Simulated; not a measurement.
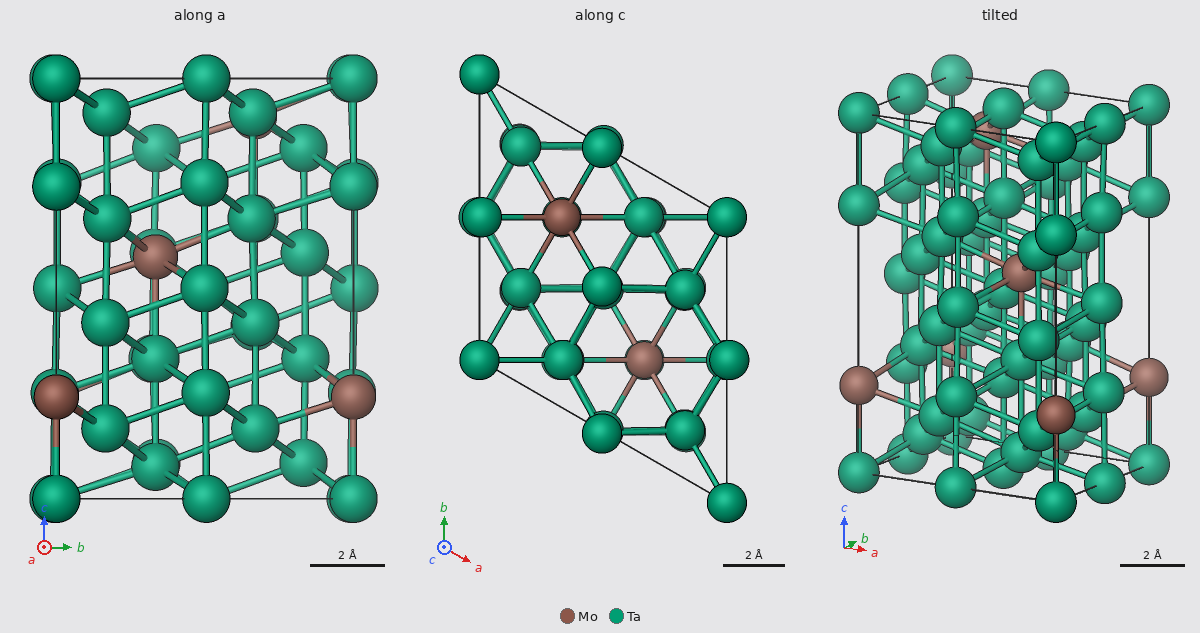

A ball-and-stick rendering, viewed along the a axis, along the c axis and slightly off an axis. Atoms at the boundary of the conventional unit cell (the box) are drawn once for each face, edge or corner they touch. Cell: a = 9.388 Å, b = 9.388 Å, c = 11.498 Å, α = 90.00°, β = 90.00°, γ = 120.00°.

Formula: Ta$_{14}$Mo. It is rhombohedral (trigonal R), space group R3m (No. 160). Cell content 42 Ta, 3 Mo; Z = 3. The numbers of neighbours within bonding distance are Ta 7 to 8 (mean 7.5) and Mo 7. Not all metal-metal contacts are counted.

The model was built from a structure listed in the Materials Project, repeated into a supercell with a point defect put in. Earlier steps of the study, as a rule a relaxation of our own, may have changed the cell and positions, so they can lie some per cent off the listed ones. A calculation with the program used it as input.

Timing: the PBE path search behind this (15 atoms in its input) took 20 min on 4 threads of Arm Neoverse V2, with a peak memory of 4.3 GiB. The host was shared with other jobs. The program was a development build.
